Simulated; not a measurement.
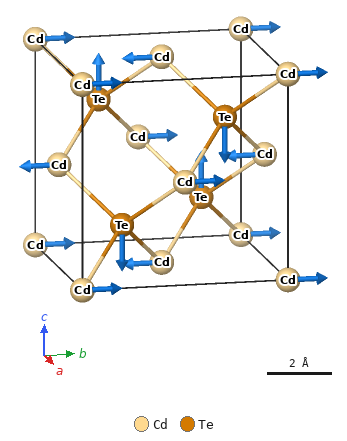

One vibrational mode of crystalline CdTe at the zone centre of a doubled cell. Displacements are drawn as blue arrows; their common scale and sign are arbitrary. Style: ball-and-stick. Shown: the conventional cell (2 times the calculation's cell), slightly off an axis. Lengths and directions refer to the drawn axes.

The calculation used an electronic-structure code, DFT PBE, scalar-relativistic, plane waves, PAW.

Input file:
```yaml
crystal:
  lattice:
    - [0.0, -3.308686698, -3.308686698]
    - [0.0, 3.308686698, -3.308686698]
    - [6.617373396, 0.0, 0.0]
  atoms:
    - { symbol: Cd, position: [0.5, 0.5, 0.5] }
    - { symbol: Cd, position: [0.0, 0.0, 0.0] }
    - { symbol: Te, position: [1.0, 0.5, 0.25] }
    - { symbol: Te, position: [0.5, 0.0, 0.75] }
basis:
  ecutwfc: 420
kpoints:
  mp_grid: { grid: [8, 8, 6] }
hamiltonian:
  xc: pbe
scf:
  occupations: { method: gaussian, width: 0.05 }
output:
  eigenvalues: true
phonons:
  method: fd
  supercell: [1, 1, 1]
  amplitude: 0.02
  eigenvectors: true
  dielectric: false
```

Launched with:
```bash
dft run input.yaml --threads 2 --pin off --max-ram 5120MiB --backend cpu --events-out ev --progress --plain --runs-dir out
```

Frequencies are those without the non-analytic (LO–TO) term.

### Describe the mode and give its frequency.

This is a doubly degenerate mode (one member of the set is drawn) at 16.8 meV, the highest level (the three translations aside). Atoms of one kind move against one another, with no net shift of any sublattice; of the bonds it mainly stretches Cd–Te, some lengthening while others shorten; the kinetic energy is shared as Te 63 %, Cd 37 %. It changes sign from one half of the doubled cell to the other: it belongs to the zone boundary, q = (0, 1/2, 1/2) in the reciprocal vectors of the undoubled cell.

The PBE phonon run behind this needed 2.1 min of wall time on 2 threads of Arm Neoverse V2, with a peak memory of 1.1 GiB. The host was shared, so the time is rough. The program was a development build.
